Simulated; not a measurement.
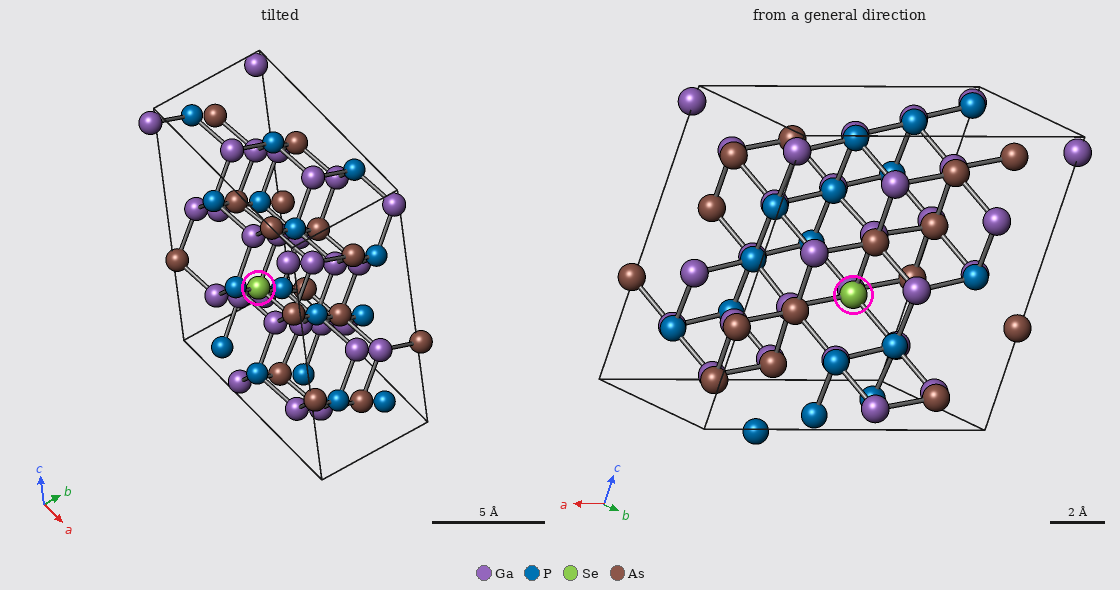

A ball-and-stick picture of a crystal structure, seen slightly off an axis and from a general direction. The parallelepiped is the supercell. The host is Ga2AsP, in a cell of 48 sites, and the cell carries a charge of +1. A ring marks the defect's site.

What kind of defect was put in?

Answer. Selenium on an arsenic site (a substitutional impurity). It is bonded to four Ga in a tetrahedral arrangement at about 2.5 Å.

The atoms were relaxed in the host's cell with DFT PBE, scalar-relativistic, plane waves, PAW.

Timing: the PBE relaxation behind this took 2.8 min of wall time on 4 threads of Intel Xeon Platinum 8375C (Ice Lake). Shared machine; development build.
